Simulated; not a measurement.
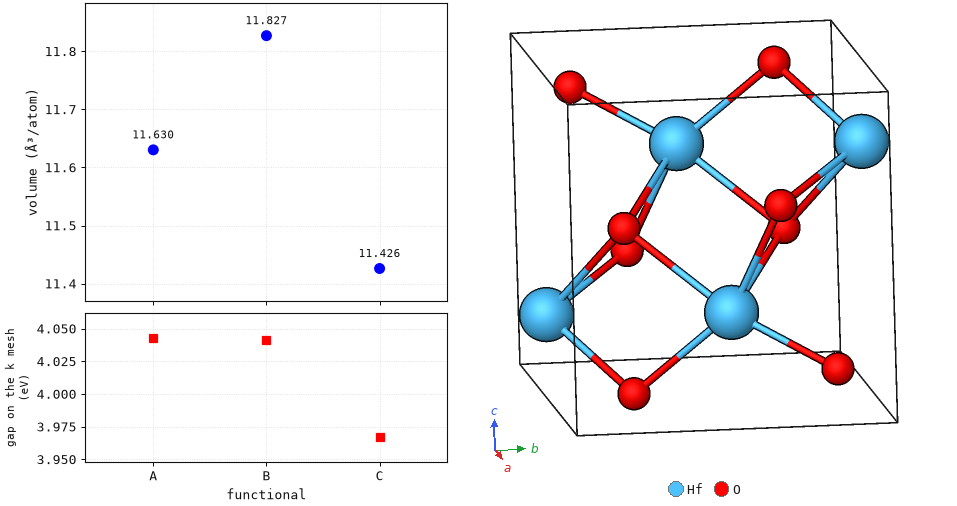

The picture above shows the volume by functional, with the gap on the k mesh below, for HfO₂, space group P2_1/c (No. 14). The labels are replaced by letters. In alphabetical order the cases are: PBE; PBE+D3(BJ); PBEsol. The conventional cell is drawn beside the plot.

Structure:
```xyz
12
Lattice="5.1180 0.0000 0.0000 0.0000 5.1857 0.0000 -0.8587 0.0000 5.2139" Properties=species:S:1:pos:R:3 pbc="T T T"
Hf    1.2314    0.2059    1.0845
Hf    3.4573    2.7987    1.5224
Hf    3.0279    4.9798    4.1294
Hf    0.8021    2.3870    3.6914
O     1.8842    3.9313    2.5032
O     2.8045    1.3384    0.1038
O     2.3751    1.2544    2.7107
O     1.4549    3.8473    5.1101
O     0.0821    1.7196    1.8076
O     4.6066    4.3124    0.7993
O     4.1773    3.4661    3.4062
O    -0.3473    0.8733    4.4146
```

How it was computed, with an electronic-structure code: volume and cell lengths of one structure relaxed by several density functionals; plane waves with PAW datasets, Γ-centred k mesh. All runs: no spin polarisation.

```json
{"setting": "occupations", "value": "Gaussian"}
{"setting": "smearing width", "value": "0.02 eV"}
```

The space group named is that of the starting cell.

> Which letter stands for which functional?

A: PBE+D3(BJ) (11.6 Å³/atom); B: PBE (11.8 Å³/atom); C: PBEsol (11.4 Å³/atom).

Time and hardware: 3 of the runs behind this (inputs of 12 atoms) needed 4.8 to 6.4 min of wall time each, on 2 to 4 threads of Arm Neoverse V2 or Intel Xeon at 2.5 GHz (Skylake/Cascade Lake). The hosts were shared, so the times are rough. The program was a development build.
